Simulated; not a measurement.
## Run report: Ca2CuO3, density-of-states calculation (part 3 of 5)

Ca2CuO3 (6 atoms in the cell); DFT with r2SCANh, PAW plane waves, spin-polarised; cutoff 500 eV, 4×4×4 k-mesh, Fermi–Dirac smearing of 0.0122 eV, collinear spins. The structure derives from an entry of the Crystallography Open Database.

Geometry of the input (Å; fractional positions):
```
-6.1767  1.9005  1.6424
6.1767  -1.9005  1.6424
6.1767  1.9005  -1.6424
Ca 0.5000  0.1610  0.6610
Ca 0.5000  0.8390  0.3390
O  0.0000  0.0000  0.0000
Cu 0.5000  0.0000  0.5000
O  0.5000  0.3390  0.8390
O  0.5000  0.6610  0.1610
```

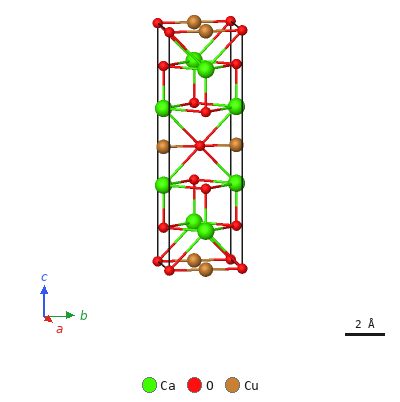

**Figure 1.** The input geometry (ball-and-stick view of the cell 2 times as large as that of the calculation, set on its symmetry axes, seen slightly off an axis).

### What the program printed, continued
```
SCF iter  53: F=—  HF=-11978.049723 eV  |F-HF|=—  |Δ(HF+E_count)|=   6.73e-4  Δρ=5.62e-4 (↑1.65e-5 ↓5.62e-4)  dr2=1.57e-4  dr2_τ=3.01e-6  dr2_m=5.61e-5  M=1.000 μB ∫|m|=1.237 μB  β_m=0.49  ethr=2.95e-8  ⟨swp⟩=6.0  Hψ=4872  notcnv=0
SCF iter  54: F=—  HF=-11978.049815 eV  |F-HF|=—  |Δ(HF+E_count)|=   9.23e-5  Δρ=5.11e-4 (↑9.58e-6 ↓5.11e-4)  dr2=1.19e-4  dr2_τ=2.21e-6  dr2_m=4.63e-5  M=1.000 μB ∫|m|=1.238 μB  β_m=0.74  ethr=2.95e-8  ⟨swp⟩=4.5  Hψ=3013  notcnv=0
SCF iter  55: F=—  HF=-11978.049886 eV  |F-HF|=—  |Δ(HF+E_count)|=   7.12e-5  Δρ=8.07e-4 (↑5.68e-5 ↓8.07e-4)  dr2=3.11e-4  dr2_τ=6.48e-6  dr2_m=1.13e-4  M=1.000 μB ∫|m|=1.238 μB  β_m=0.21  ethr=2.95e-8  ⟨swp⟩=5.1  Hψ=3599  notcnv=0  recentre
SCF iter  56: F=—  HF=-11978.049605 eV  |F-HF|=—  |Δ(HF+E_count)|=   2.81e-4  Δρ=9.19e-4 (↑5.86e-5 ↓9.19e-4)  dr2=5.60e-4  dr2_τ=1.10e-5  dr2_m=1.46e-4  M=1.000 μB ∫|m|=1.238 μB  β_m=0.16  ethr=2.95e-8  ⟨swp⟩=5.4  Hψ=4025  notcnv=0
SCF iter  57: F=—  HF=-11978.049370 eV  |F-HF|=—  |Δ(HF+E_count)|=   2.35e-4  Δρ=1.15e-3 (↑4.27e-5 ↓1.15e-3)  dr2=8.07e-4  dr2_τ=1.64e-5  dr2_m=2.32e-4  M=1.000 μB ∫|m|=1.238 μB  β_m=0.32  ethr=2.95e-8  ⟨swp⟩=5.1  Hψ=3540  notcnv=0
SCF iter  58: F=—  HF=-11978.048773 eV  |F-HF|=—  |Δ(HF+E_count)|=   5.97e-4  Δρ=1.38e-3 (↑1.29e-5 ↓1.38e-3)  dr2=1.03e-3  dr2_τ=2.07e-5  dr2_m=3.32e-4  M=1.000 μB ∫|m|=1.238 μB  β_m=0.08  ethr=2.95e-8  ⟨swp⟩=5.6  Hψ=4390  notcnv=0
SCF iter  59: F=—  HF=-11978.049272 eV  |F-HF|=—  |Δ(HF+E_count)|=   4.99e-4  Δρ=1.20e-3 (↑2.27e-5 ↓1.20e-3)  dr2=8.28e-4  dr2_τ=1.67e-5  dr2_m=2.54e-4  M=1.000 μB ∫|m|=1.238 μB  β_m=0.33  ethr=2.95e-8  ⟨swp⟩=5.4  Hψ=4060  notcnv=0
SCF iter  60: F=—  HF=-11978.050226 eV  |F-HF|=—  |Δ(HF+E_count)|=   9.53e-4  Δρ=6.50e-4 (↑2.69e-5 ↓6.50e-4)  dr2=2.26e-4  dr2_τ=4.25e-6  dr2_m=7.39e-5  M=1.000 μB ∫|m|=1.238 μB  β_m=0.28  ethr=2.95e-8  ⟨swp⟩=6.6  Hψ=5342  notcnv=0  defer=4
SCF iter  61: F=—  HF=-11978.052152 eV  |F-HF|=—  |Δ(HF+E_count)|=   1.93e-3  Δρ=1.73e-3 (↑6.53e-5 ↓1.73e-3)  dr2=2.57e-3  dr2_τ=5.12e-5  dr2_m=5.11e-4  M=1.000 μB ∫|m|=1.238 μB  β_m=0.11  ethr=2.95e-8  ⟨swp⟩=6.6  Hψ=5237  notcnv=0  defer=8  recentre
SCF iter  62: F=—  HF=-11978.052352 eV  |F-HF|=—  |Δ(HF+E_count)|=   2.00e-4  Δρ=1.68e-3 (↑9.10e-5 ↓1.68e-3)  dr2=2.54e-3  dr2_τ=5.10e-5  dr2_m=4.85e-4  M=1.000 μB ∫|m|=1.238 μB  β_m=0.64  ethr=2.95e-8  ⟨swp⟩=4.5  Hψ=3115  notcnv=0  defer=4
SCF iter  63: F=—  HF=-11978.051469 eV  |F-HF|=—  |Δ(HF+E_count)|=   8.83e-4  Δρ=1.74e-3 (↑4.17e-5 ↓1.74e-3)  dr2=2.01e-3  dr2_τ=4.22e-5  dr2_m=5.35e-4  M=1.000 μB ∫|m|=1.238 μB  β_m=0.14  ethr=2.95e-8  ⟨swp⟩=5.5  Hψ=3965  notcnv=0
SCF iter  64: F=—  HF=-11978.052547 eV  |F-HF|=—  |Δ(HF+E_count)|=   1.08e-3  Δρ=1.37e-3 (↑1.06e-4 ↓1.37e-3)  dr2=1.86e-3  dr2_τ=3.70e-5  dr2_m=3.27e-4  M=1.000 μB ∫|m|=1.238 μB  β_m=0.45  ethr=2.95e-8  ⟨swp⟩=5.8  Hψ=4370  notcnv=0  defer=1
SCF iter  65: F=—  HF=-11978.050253 eV  |F-HF|=—  |Δ(HF+E_count)|=   2.29e-3  Δρ=2.79e-3 (↑1.47e-4 ↓2.79e-3)  dr2=2.42e-3  dr2_τ=4.57e-5  dr2_m=1.41e-3  M=1.000 μB ∫|m|=1.240 μB  β_m=0.38  ethr=2.95e-8  ⟨swp⟩=7.0  Hψ=5726  notcnv=0  defer=11
SCF iter  66: F=—  HF=-11978.051399 eV  |F-HF|=—  |Δ(HF+E_count)|=   1.15e-3  Δρ=1.58e-3 (↑4.68e-5 ↓1.58e-3)  dr2=1.67e-3  dr2_τ=3.47e-5  dr2_m=4.37e-4  M=1.000 μB ∫|m|=1.238 μB  β_m=0.76  ethr=2.95e-8  ⟨swp⟩=7.5  Hψ=5898  notcnv=0  defer=7
SCF iter  67: F=—  HF=-11978.051700 eV  |F-HF|=—  |Δ(HF+E_count)|=   3.01e-4  Δρ=1.22e-3 (↑3.44e-5 ↓1.22e-3)  dr2=7.91e-4  dr2_τ=1.61e-5  dr2_m=2.60e-4  M=1.000 μB ∫|m|=1.237 μB  β_m=0.57  ethr=2.95e-8  ⟨swp⟩=5.1  Hψ=4031  notcnv=0
SCF iter  68: F=—  HF=-11978.050425 eV  |F-HF|=—  |Δ(HF+E_count)|=   1.28e-3  Δρ=6.73e-4 (↑1.61e-5 ↓6.73e-4)  dr2=1.21e-4  dr2_τ=2.18e-6  dr2_m=8.00e-5  M=1.000 μB ∫|m|=1.237 μB  β_m=0.61  ethr=2.95e-8  ⟨swp⟩=5.9  Hψ=4874  notcnv=0  defer=3
SCF iter  69: F=—  HF=-11978.050833 eV  |F-HF|=—  |Δ(HF+E_count)|=   4.08e-4  Δρ=9.55e-4 (↑1.15e-5 ↓9.55e-4)  dr2=3.30e-4  dr2_τ=6.22e-6  dr2_m=1.62e-4  M=1.000 μB ∫|m|=1.237 μB  β_m=0.73  ethr=2.95e-8  ⟨swp⟩=5.2  Hψ=3865  notcnv=0  recentre
SCF iter  70: F=—  HF=-11978.050829 eV  |F-HF|=—  |Δ(HF+E_count)|=   3.90e-6  Δρ=9.42e-4 (↑1.26e-5 ↓9.42e-4)  dr2=3.09e-4  dr2_τ=5.86e-6  dr2_m=1.58e-4  M=1.000 μB ∫|m|=1.237 μB  β_m=0.86  ethr=2.95e-8  ⟨swp⟩=2.0  Hψ=2300  notcnv=0
SCF iter  71: F=—  HF=-11978.050912 eV  |F-HF|=—  |Δ(HF+E_count)|=   8.28e-5  Δρ=9.60e-4 (↑1.67e-5 ↓9.60e-4)  dr2=3.31e-4  dr2_τ=6.26e-6  dr2_m=1.63e-4  M=1.000 μB ∫|m|=1.237 μB  β_m=0.75  ethr=2.95e-8  ⟨swp⟩=3.9  Hψ=2745  notcnv=0
SCF iter  72: F=—  HF=-11978.050989 eV  |F-HF|=—  |Δ(HF+E_count)|=   7.78e-5  Δρ=9.67e-4 (↑8.77e-6 ↓9.67e-4)  dr2=3.35e-4  dr2_τ=6.37e-6  dr2_m=1.67e-4  M=1.000 μB ∫|m|=1.237 μB  β_m=0.87  ethr=2.95e-8  ⟨swp⟩=4.0  Hψ=2733  notcnv=0
SCF iter  73: F=—  HF=-11978.050997 eV  |F-HF|=—  |Δ(HF+E_count)|=   7.87e-6  Δρ=9.79e-4 (↑1.03e-5 ↓9.79e-4)  dr2=3.50e-4  dr2_τ=6.83e-6  dr2_m=1.71e-4  M=1.000 μB ∫|m|=1.237 μB  β_m=0.47  ethr=2.95e-8  ⟨swp⟩=2.1  Hψ=2306  notcnv=0
SCF iter  74: F=—  HF=-11978.050990 eV  |F-HF|=—  |Δ(HF+E_count)|=   7.30e-6  Δρ=9.76e-4 (↑2.13e-5 ↓9.76e-4)  dr2=2.92e-4  dr2_τ=4.61e-6  dr2_m=1.73e-4  M=1.000 μB ∫|m|=1.237 μB  β_m=0.17  ethr=2.95e-8  ⟨swp⟩=4.1  Hψ=2900  notcnv=0
SCF iter  75: F=—  HF=-11978.050917 eV  |F-HF|=—  |Δ(HF+E_count)|=   7.31e-5  Δρ=1.15e-3 (↑9.71e-5 ↓1.15e-3)  dr2=4.96e-4  dr2_τ=8.18e-6  dr2_m=2.39e-4  M=1.000 μB ∫|m|=1.237 μB  β_m=0.16  ethr=2.95e-8  ⟨swp⟩=4.9  Hψ=3387  notcnv=0
SCF iter  76: F=—  HF=-11978.050635 eV  |F-HF|=—  |Δ(HF+E_count)|=   2.82e-4  Δρ=8.48e-4 (↑3.66e-5 ↓8.48e-4)  dr2=1.99e-4  dr2_τ=3.02e-6  dr2_m=1.30e-4  M=1.000 μB ∫|m|=1.237 μB  β_m=0.46  ethr=2.95e-8  ⟨swp⟩=5.1  Hψ=3547  notcnv=0
SCF iter  77: F=—  HF=-11978.051142 eV  |F-HF|=—  |Δ(HF+E_count)|=   5.08e-4  Δρ=1.15e-3 (↑9.77e-5 ↓1.15e-3)  dr2=5.18e-4  dr2_τ=8.16e-6  dr2_m=2.33e-4  M=1.000 μB ∫|m|=1.237 μB  β_m=0.24  ethr=2.95e-8  ⟨swp⟩=5.5  Hψ=3980  notcnv=0
SCF iter  78: F=—  HF=-11978.050627 eV  |F-HF|=—  |Δ(HF+E_count)|=   5.15e-4  Δρ=7.81e-4 (↑6.26e-5 ↓7.81e-4)  dr2=1.39e-4  dr2_τ=2.43e-6  dr2_m=1.16e-4  M=1.000 μB ∫|m|=1.237 μB  β_m=0.72  ethr=2.95e-8  ⟨swp⟩=5.5  Hψ=4075  notcnv=0
SCF iter  79: F=—  HF=-11978.050383 eV  |F-HF|=—  |Δ(HF+E_count)|=   2.44e-4  Δρ=7.75e-4 (↑1.04e-4 ↓7.75e-4)  dr2=3.87e-4  dr2_τ=6.28e-6  dr2_m=1.09e-4  M=1.000 μB ∫|m|=1.238 μB  β_m=0.81  ethr=2.95e-8  ⟨swp⟩=5.1  Hψ=4291  notcnv=0
SCF iter  80: F=—  HF=-11978.050091 eV  |F-HF|=—  |Δ(HF+E_count)|=   2.91e-4  Δρ=5.39e-4 (↑7.60e-5 ↓5.39e-4)  dr2=2.23e-4  dr2_τ=4.30e-6  dr2_m=5.71e-5  M=1.000 μB ∫|m|=1.238 μB  β_m=0.54  ethr=2.95e-8  ⟨swp⟩=5.6  Hψ=4219  notcnv=0
SCF iter  81: F=—  HF=-11978.049891 eV  |F-HF|=—  |Δ(HF+E_count)|=   2.00e-4  Δρ=6.55e-4 (↑4.64e-5 ↓6.55e-4)  dr2=3.56e-4  dr2_τ=6.67e-6  dr2_m=8.19e-5  M=1.000 μB ∫|m|=1.238 μB  β_m=0.84  ethr=2.95e-8  ⟨swp⟩=5.2  Hψ=3976  notcnv=0  defer=1
SCF iter  82: F=—  HF=-11978.049919 eV  |F-HF|=—  |Δ(HF+E_count)|=   2.81e-5  Δρ=8.93e-4 (↑5.35e-5 ↓8.93e-4)  dr2=7.95e-4  dr2_τ=1.63e-5  dr2_m=1.51e-4  M=1.000 μB ∫|m|=1.239 μB  β_m=0.92  ethr=2.95e-8  ⟨swp⟩=4.4  Hψ=3189  notcnv=0  defer=1
SCF iter  83: F=—  HF=-11978.049814 eV  |F-HF|=—  |Δ(HF+E_count)|=   1.05e-4  Δρ=6.91e-4 (↑8.07e-5 ↓6.91e-4)  dr2=3.83e-4  dr2_τ=7.42e-6  dr2_m=9.19e-5  M=1.000 μB ∫|m|=1.238 μB  β_m=0.38  ethr=2.95e-8  ⟨swp⟩=4.5  Hψ=3249  notcnv=0
SCF iter  84: F=—  HF=-11978.049702 eV  |F-HF|=—  |Δ(HF+E_count)|=   1.12e-4  Δρ=8.64e-4 (↑6.42e-5 ↓8.64e-4)  dr2=7.00e-4  dr2_τ=1.34e-5  dr2_m=1.36e-4  M=1.000 μB ∫|m|=1.237 μB  β_m=0.09  ethr=2.95e-8  ⟨swp⟩=5.2  Hψ=3444  notcnv=0
SCF iter  85: F=—  HF=-11978.049792 eV  |F-HF|=—  |Δ(HF+E_count)|=   9.02e-5  Δρ=7.46e-4 (↑7.37e-5 ↓7.46e-4)  dr2=4.83e-4  dr2_τ=9.76e-6  dr2_m=1.09e-4  M=1.000 μB ∫|m|=1.237 μB  β_m=0.23  ethr=2.95e-8  ⟨swp⟩=4.6  Hψ=3251  notcnv=0
SCF iter  86: F=—  HF=-11978.050086 eV  |F-HF|=—  |Δ(HF+E_count)|=   2.94e-4  Δρ=6.79e-4 (↑2.82e-5 ↓6.79e-4)  dr2=3.61e-4  dr2_τ=7.41e-6  dr2_m=8.24e-5  M=1.000 μB ∫|m|=1.239 μB  β_m=0.08  ethr=2.95e-8  ⟨swp⟩=5.6  Hψ=4059  notcnv=0
SCF iter  87: F=—  HF=-11978.050369 eV  |F-HF|=—  |Δ(HF+E_count)|=   2.83e-4  Δρ=1.01e-3 (↑1.12e-4 ↓1.01e-3)  dr2=6.21e-4  dr2_τ=1.20e-5  dr2_m=1.87e-4  M=1.000 μB ∫|m|=1.240 μB  β_m=0.26  ethr=2.95e-8  ⟨swp⟩=5.4  Hψ=4048  notcnv=0  defer=1
SCF iter  88: F=—  HF=-11978.050700 eV  |F-HF|=—  |Δ(HF+E_count)|=   3.31e-4  Δρ=1.51e-3 (↑4.76e-5 ↓1.51e-3)  dr2=1.71e-3  dr2_τ=3.49e-5  dr2_m=4.01e-4  M=1.000 μB ∫|m|=1.239 μB  β_m=0.40  ethr=2.95e-8  ⟨swp⟩=5.0  Hψ=3470  notcnv=0  recentre
SCF iter  89: F=—  HF=-11978.049921 eV  |F-HF|=—  |Δ(HF+E_count)|=   7.80e-4  Δρ=7.17e-4 (↑2.79e-5 ↓7.17e-4)  dr2=3.81e-4  dr2_τ=7.88e-6  dr2_m=8.94e-5  M=1.000 μB ∫|m|=1.238 μB  β_m=0.82  ethr=2.95e-8  ⟨swp⟩=5.8  Hψ=4820  notcnv=0
SCF iter  90: F=—  HF=-11978.049813 eV  |F-HF|=—  |Δ(HF+E_count)|=   1.07e-4  Δρ=7.29e-4 (↑1.51e-5 ↓7.29e-4)  dr2=3.84e-4  dr2_τ=7.92e-6  dr2_m=9.31e-5  M=1.000 μB ∫|m|=1.238 μB  β_m=0.04  ethr=2.95e-8  ⟨swp⟩=4.5  Hψ=3139  notcnv=0
SCF iter  91: F=—  HF=-11978.050017 eV  |F-HF|=—  |Δ(HF+E_count)|=   2.03e-4  Δρ=6.28e-4 (↑2.30e-5 ↓6.28e-4)  dr2=2.89e-4  dr2_τ=5.90e-6  dr2_m=6.95e-5  M=1.000 μB ∫|m|=1.238 μB  β_m=0.47  ethr=2.95e-8  ⟨swp⟩=5.3  Hψ=3632  notcnv=0
SCF iter  92: F=—  HF=-11978.049820 eV  |F-HF|=—  |Δ(HF+E_count)|=   1.97e-4  Δρ=7.37e-4 (↑1.13e-5 ↓7.37e-4)  dr2=4.05e-4  dr2_τ=8.21e-6  dr2_m=9.60e-5  M=1.000 μB ∫|m|=1.238 μB  β_m=0.09  ethr=2.95e-8  ⟨swp⟩=5.2  Hψ=3639  notcnv=0
SCF iter  93: F=—  HF=-11978.049584 eV  |F-HF|=—  |Δ(HF+E_count)|=   2.36e-4  Δρ=9.71e-4 (↑1.31e-5 ↓9.71e-4)  dr2=6.88e-4  dr2_τ=1.40e-5  dr2_m=1.67e-4  M=1.000 μB ∫|m|=1.238 μB  β_m=0.46  ethr=2.95e-8  ⟨swp⟩=5.2  Hψ=3763  notcnv=0
SCF iter  94: F=—  HF=-11978.048662 eV  |F-HF|=—  |Δ(HF+E_count)|=   9.21e-4  Δρ=1.42e-3 (↑1.86e-5 ↓1.42e-3)  dr2=1.19e-3  dr2_τ=2.43e-5  dr2_m=3.54e-4  M=1.000 μB ∫|m|=1.238 μB  β_m=0.40  ethr=2.95e-8  ⟨swp⟩=5.9  Hψ=4923  notcnv=0  defer=1
SCF iter  95: F=—  HF=-11978.049470 eV  |F-HF|=—  |Δ(HF+E_count)|=   8.07e-4  Δρ=1.10e-3 (↑1.39e-5 ↓1.10e-3)  dr2=8.32e-4  dr2_τ=1.65e-5  dr2_m=2.12e-4  M=1.000 μB ∫|m|=1.238 μB  β_m=0.15  ethr=2.95e-8  ⟨swp⟩=5.8  Hψ=4586  notcnv=0
SCF iter  96: F=—  HF=-11978.049873 eV  |F-HF|=—  |Δ(HF+E_count)|=   4.03e-4  Δρ=8.34e-4 (↑8.42e-5 ↓8.34e-4)  dr2=5.63e-4  dr2_τ=1.05e-5  dr2_m=1.11e-4  M=1.000 μB ∫|m|=1.237 μB  β_m=0.36  ethr=2.95e-8  ⟨swp⟩=5.6  Hψ=4215  notcnv=0
SCF iter  97: F=—  HF=-11978.051477 eV  |F-HF|=—  |Δ(HF+E_count)|=   1.60e-3  Δρ=1.98e-3 (↑4.51e-5 ↓1.98e-3)  dr2=3.23e-3  dr2_τ=6.50e-5  dr2_m=6.78e-4  M=1.000 μB ∫|m|=1.238 μB  β_m=0.21  ethr=2.95e-8  ⟨swp⟩=6.7  Hψ=5416  notcnv=0  defer=7  recentre
SCF iter  98: F=—  HF=-11978.050672 eV  |F-HF|=—  |Δ(HF+E_count)|=   8.05e-4  Δρ=1.48e-3 (↑3.58e-5 ↓1.48e-3)  dr2=1.63e-3  dr2_τ=3.23e-5  dr2_m=3.84e-4  M=1.000 μB ∫|m|=1.238 μB  β_m=0.29  ethr=2.95e-8  ⟨swp⟩=5.4  Hψ=4091  notcnv=0
SCF iter  99: F=—  HF=-11978.049909 eV  |F-HF|=—  |Δ(HF+E_count)|=   7.63e-4  Δρ=6.89e-4 (↑4.55e-5 ↓6.89e-4)  dr2=3.66e-4  dr2_τ=7.30e-6  dr2_m=8.22e-5  M=1.000 μB ∫|m|=1.238 μB  β_m=0.87  ethr=2.95e-8  ⟨swp⟩=6.0  Hψ=4930  notcnv=0
SCF iter 100: F=-11978.049164 eV  HF=-11978.049570 eV  |F-HF|=4.06e-4  |Δ(HF+E_count)|=   3.39e-4  Δρ=9.94e-4 (↑3.36e-5 ↓9.94e-4)  dr2=7.12e-4  dr2_τ=1.40e-5  dr2_m=1.74e-4  M=1.000 μB ∫|m|=1.238 μB  ethr=2.95e-8  ⟨swp⟩=5.4  Hψ=4087  notcnv=0
SCF 1 was ended open after 100 iterations (unconverged): F = -11978.049164 eV  dr2 = 7.12e-4
  greatest PAW one-centre occupation: 1.001 electrons in one spin orbital (limit 2), on the Cu atom at site 3 (counted from 0), in its partial waves of l = 1
the semilocal warm-up stalled or reached its iteration limit unconverged, and the exchange loop starts from its last state
Initial density: handed on by an earlier stage of this run
Starting moments: Σ|m| = 0.97 μB on 3 of 6 sites; this step starts from the density that it was given
Initial wavefunctions: those handed on with the density
Functional: x = 0.9 r2scan + 0.1 exact, c = r2scan; τ floored in thin density (d = 2e-4 eV/Å³)
Frozen-core exchange: fock
```

The run behind this (6 atoms in its input) took 13 min (wall time) on 2 threads of Arm Neoverse N1. Launch command: `dft run input.yaml --threads 2 --pin off --max-ram 5120MiB --backend cpu --events-out ev --progress --plain --runs-dir out`. The host was shared, and the program was a development build.
